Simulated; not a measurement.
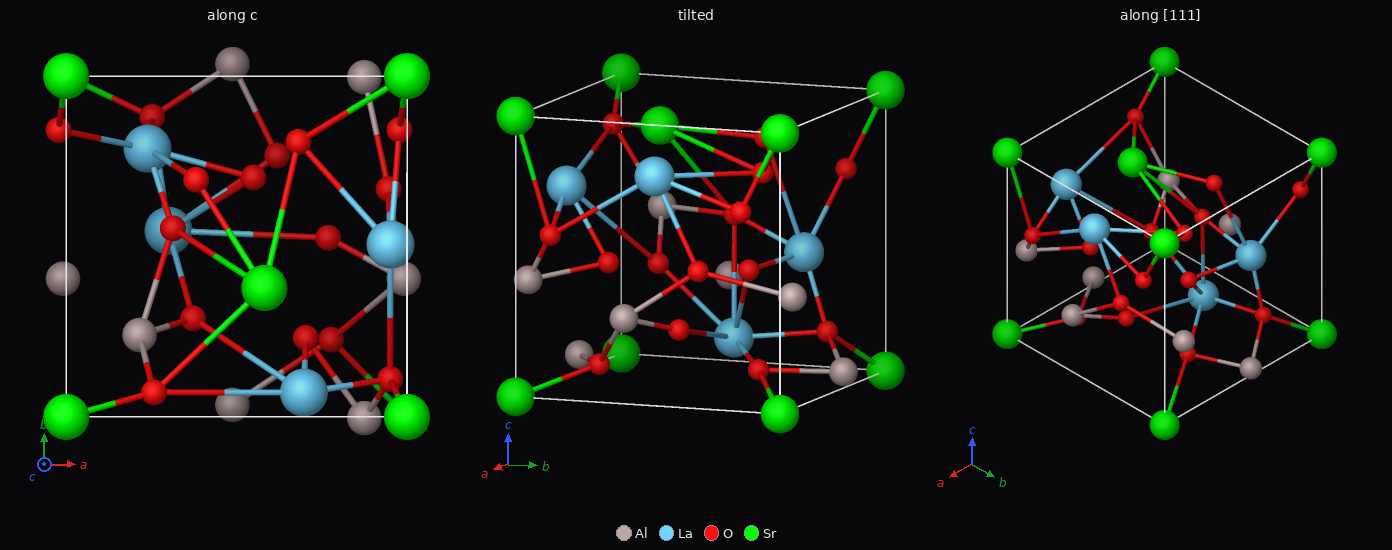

We look at a ball-and-stick model of the crystal along the c axis, slightly off an axis and along [111]. Atoms at the boundary of the simulation cell (the box) are drawn once for each face, edge or corner they touch.

- Formula: SrLa2Al2O7.
- All rotations and mirrors are lost; the group is P1.
- The atoms show no order inside the cell.
- The cell comprises 2 formula units: 2 Sr, 4 La, 4 Al, 14 O.

The structure comes from a structure based on an entry of the Materials Project. Earlier steps of the study may have refined or changed the cell and positions. It was set up as input for a calculation with the program.

The PBE relaxation behind this (24 atoms in its input) lasted 12 s of wall time on 8 threads of AMD EPYC 7B13 (Zen 3), with a peak memory of 0.57 GiB. The host was shared, and the program was a development build.
